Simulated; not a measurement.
SiO2: several calculations on one system

### Relaxation

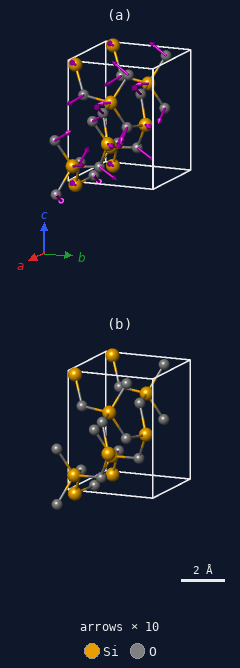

The structure of crystalline SiO$_{2}$ (set up in P4_32_12) before (top) and after (bottom) a relaxation, at one scale. The purple arrows give the displacements (the part carried along by the change of the cell is left out), 10 times their true length.

A ball-and-stick model of the cell of the calculation, repeated 2 × 1 × 1 with one cell outlined, seen slightly off an axis.

Case: relaxed at 20 GPa.

Level of theory: DFT LDA, scalar-relativistic, plane waves, PAW. Set-up: plane-wave cutoff 420 eV; k-point mesh 6 × 6 × 4; occupations gaussian; smearing width 0.02 eV; target pressure 20 GPa; no spin polarisation; cell and atoms relaxed; force threshold 0.008 eV/Å; at most 50 steps.

Question: What changed between the two?

Answer: The energy falls by 0.198 eV per cell of the calculation in 6 accepted moves (8 points after the start). With the target pressure of 20 GPa, the enthalpy E + pV changes by −0.499 eV per cell of the calculation. The largest force component goes from 1.1 to 0.00034 eV/Å. Pressure: 34.52 GPa at the start and 19.98 GPa at the end. The SCF was repeated twice at an unchanged geometry on a basis and grid sized afresh for the cell, which shifted the energy by 13.8 meV per cell of the calculation at most. The largest moves relative to the cell, 0.11 Å, are those of O atoms. By element the largest moves are O 0.11 Å, Si 0.07 Å. The volume changes by −2.1 %, with a = b 4.407 → 4.383 Å (−0.5 %), c 5.862 → 5.800 Å (−1.1 %). Some distances before and after: O–Si 1.567 → 1.604 Å. Among the angles between lasting bonds that change: Si–O–Si 125.2° → 121.3°, O–Si–O 111.8° → 114.0°. The space group stays P4_32_12 (No. 96). Cost: 73 s on 2 threads of Arm Neoverse V1, on a shared host, peak memory 0.39 GiB.

### Relaxation

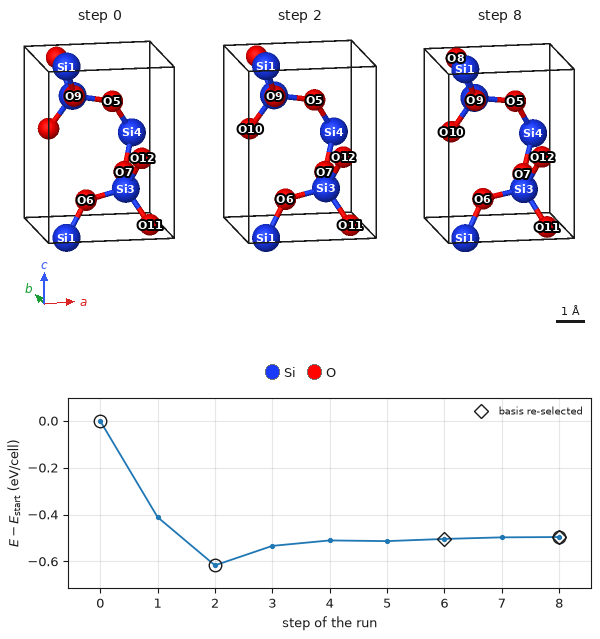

Frames of a relaxation of crystalline SiO2 (set up in P4_32_12), marked on the history of the run. Style: ball-and-stick. Shown: the cell of the calculation, slightly off an axis.

Case: relaxed at 5 GPa.

Computed with DFT LDA, scalar-relativistic, plane waves, PAW.

The input:
```yaml
crystal:
  lattice:
    - [4.6417605051, 0.0, 0.0]
    - [0.0, 4.6417605051, 0.0]
    - [0.0, 0.0, 6.345155237]
  atoms:
    - { symbol: Si, position: [0.1769533391, 0.1769533391, 0.0] }
    - { symbol: Si, position: [0.3230466609, 0.6769533391, 0.75] }
    - { symbol: Si, position: [0.6769533391, 0.3230466609, 0.25] }
    - { symbol: Si, position: [0.8230466609, 0.8230466609, 0.5] }
    - { symbol: O, position: [0.6494199262, 0.7291572614, 0.7006925717] }
    - { symbol: O, position: [0.3505800738, 0.2708427386, 0.2006925717] }
    - { symbol: O, position: [0.7291572614, 0.6494199262, 0.2993074283] }
    - { symbol: O, position: [0.2291572614, 0.8505800738, 0.9506925717] }
    - { symbol: O, position: [0.2708427386, 0.3505800738, 0.7993074283] }
    - { symbol: O, position: [0.1494199262, 0.7708427386, 0.5493074283] }
    - { symbol: O, position: [0.8505800738, 0.2291572614, 0.0493074283] }
    - { symbol: O, position: [0.7708427386, 0.1494199262, 0.4506925717] }
basis:
  ecutwfc: 420
kpoints:
  mp_grid: { grid: [6, 6, 4] }
hamiltonian:
  xc: lda
scf:
  occupations: { method: gaussian, width: 0.02 }
output:
  forces: true
  stress: true
  eigenvalues: true
relax:
  adjacent_minimum: "off"
  f_tol: 0.008
  max_steps: 50
  cell: { stress_tol: 0.08, p_target: 5.0 }
```

Launched with:
```bash
dft run input.yaml --threads 2 --pin off --max-ram 5120MiB --backend cpu --events-out ev --progress --plain --runs-dir out
```

What happens along the run?

The largest moves relative to the cell, 0.13 Å, are those of 8 atoms (O5, O6, O7, O8 and others). O6 goes roughly along [−3 1 2]. By element the largest moves are O 0.13 Å, Si 0.08 Å. The volume changes by −1.5 %, with a = b 4.642 → 4.640 Å (0.0 %), c 6.345 → 6.256 Å (−1.4 %). Among the contacts that change: Si1–O11 1.566 → 1.606 Å. Bond angles that change, for instance: Si1–O8–Si2 134.6° → 129.3°. The space group stays P4_32_12 (No. 96). The energy falls by 0.496 eV per cell of the calculation in 6 accepted moves (8 points after the start). With the target pressure of 5 GPa, the enthalpy E + pV changes by −0.559 eV per cell of the calculation. The largest force component goes from 0.98 to 0.00069 eV/Å. Pressure: 20.96 GPa at the start and 4.98 GPa at the end. The SCF was repeated twice at an unchanged geometry on a basis and grid sized afresh for the cell, which shifted the energy by 9.3 meV per cell of the calculation at most. The run took 94 s on 2 threads of Arm Neoverse V1, on a shared host, peak memory 0.42 GiB. Energy changes below include the shifts from bases selected anew. From step 0 to 2: O atoms move most (0.05 Å), volume +3.5 %, energy −0.617 eV per cell of the calculation. From step 2 to 8: O atoms move most (0.08 Å), volume −4.8 %, energy +0.121 eV per cell of the calculation.

```csv
step,"E − E(0), meV/atom","largest force component, eV/Å","pressure, GPa","volume, Å³/atom",note
0,0.00,0.9835,20.96,11.393,
1,-34.23,0.6207,12.90,11.659,
2,-51.40,0.2110,4.97,11.786,
3,-44.47,0.0573,5.19,11.322,
4,-42.53,0.0230,5.00,11.239,
5,-42.78,0.0010,5.00,11.248,
6,-42.00,0.0012,4.90,11.248,"same geometry, new basis"
7,-41.44,0.0007,4.99,11.225,
8,-41.33,0.0007,4.98,11.225,"same geometry, new basis"
```

### A change

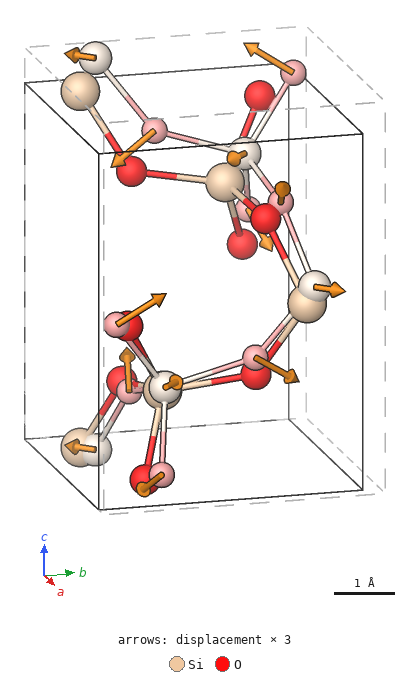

Crystalline SiO$_{2}$ (set up in P4_32_12), drawn pale, and a changed version of it, drawn solid. The orange arrows show how the atoms are displaced (without the part that the change of the cell carries along), magnified 3 times. Style: ball-and-stick. Shown: the cell of the calculation, slightly off an axis.

Theory: DFT LDA, scalar-relativistic, plane waves, PAW. Settings: plane-wave cutoff 420 eV; k-point mesh 6 × 6 × 4; occupations gaussian; smearing width 0.02 eV; no spin polarisation.

Describe the change and its computed effect.

The crystal is put under a hydrostatic pressure of 5 GPa. Cell and atoms are relaxed at that pressure. The drawn cell changes as follows: a = b 4.948 → 4.640 Å (−6.2 %), c 6.878 → 6.256 Å (−9.1 %); the volume changes by −20.0 %. The largest moves relative to the cell, 0.34 Å, are those of O atoms. By element the largest moves are O 0.34 Å, Si 0.21 Å. The space group stays P4_32_12 (No. 96). The energy rises by 31.7 meV per atom. Pressure: 0.0 GPa before, 5.0 GPa after.

### Series

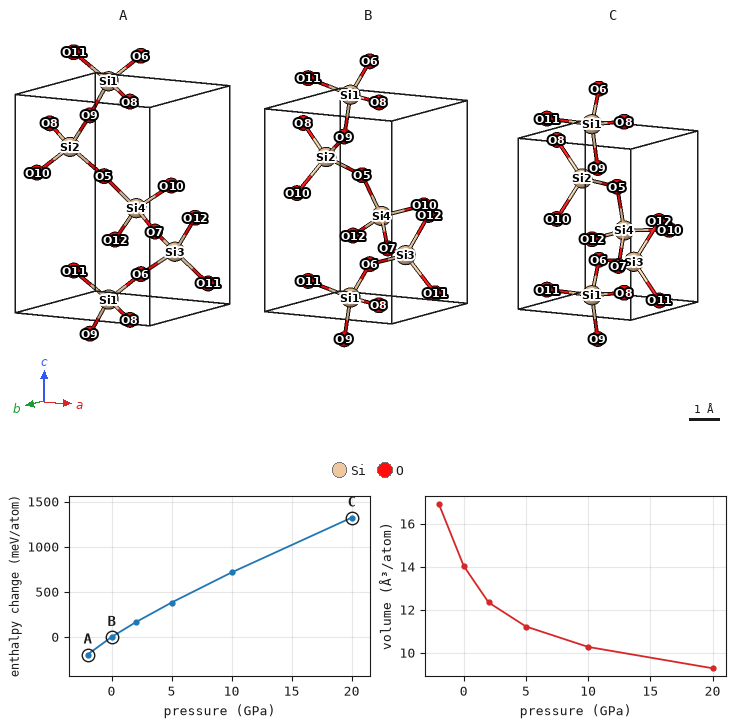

Members of a series of calculations on solid SiO2 (set up in P4_32_12), marked on the first curve. Style: ball-and-stick. Shown: the cell of the calculation, from a free direction.

All numbers below come from DFT LDA, scalar-relativistic, plane waves, PAW. (plane-wave cutoff 420 eV; k-point mesh 6 × 6 × 4; occupations gaussian; smearing width 0.02 eV; no spin polarisation)

How does the crystal respond to pressure?

Answer. The structure is relaxed at several pressures. A (pressure −2.0 GPa): enthalpy change −194 meV/atom, volume 16.92 Å³ per atom. B (pressure 0.0 GPa): enthalpy change 0.0 meV/atom, volume 14.04 Å³ per atom. C (pressure 20.0 GPa): enthalpy change 1323 meV/atom, volume 9.29 Å³ per atom. The rest compares A with C. The drawn cell changes as follows: a = b 5.236 → 4.383 Å (−16.3 %), c 7.403 → 5.800 Å (−21.7 %); the volume changes by −45.1 %. Among the bonded contacts that change: O–Si 1.605 → 1.594 to 1.604 Å.
